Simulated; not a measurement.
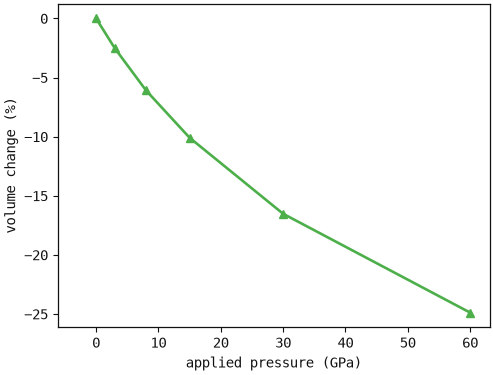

The plot gives the computed volume change against applied pressure for TiGeSb, space group P4/nmm (No. 129).

Cell as given: a = 3.674 Å, b = 3.674 Å, c = 8.146 Å, α = 90.00°, β = 90.00°, γ = 90.00°; 6 atoms.

Method: volume, enthalpy and cell of a crystal along a series of hydrostatic pressures at zero temperature, keeping its symmetry; changes are against the given cell; the k mesh follows the cell and the gap; plane waves with PAW datasets, Γ-centred k mesh. Level: PBEsol, no spin polarisation.

```csv
setting,value
wave cutoff,420 eV
occupations,Gaussian
k mesh at zero pressure,10×10×6
smearing width at zero pressure,0.1 eV
```

The point at applied pressure −3 GPa is left out of the plot. What does the calculation give there?

| applied pressure (GPa) | volume change (%) |
| --- | --- |
| −3 | 2.93 |

Limits of the calculation: far from the equilibrium volume.

Timing: 7 timed runs behind this (inputs of 6 atoms) took 1.9 to 3.3 min of wall time each (median 2.7 min), on one thread of Arm Neoverse V1 or Arm Neoverse V2. Among them: PBEsol cell relaxation, 3.3 min. The hosts were shared, and the program was a development build.
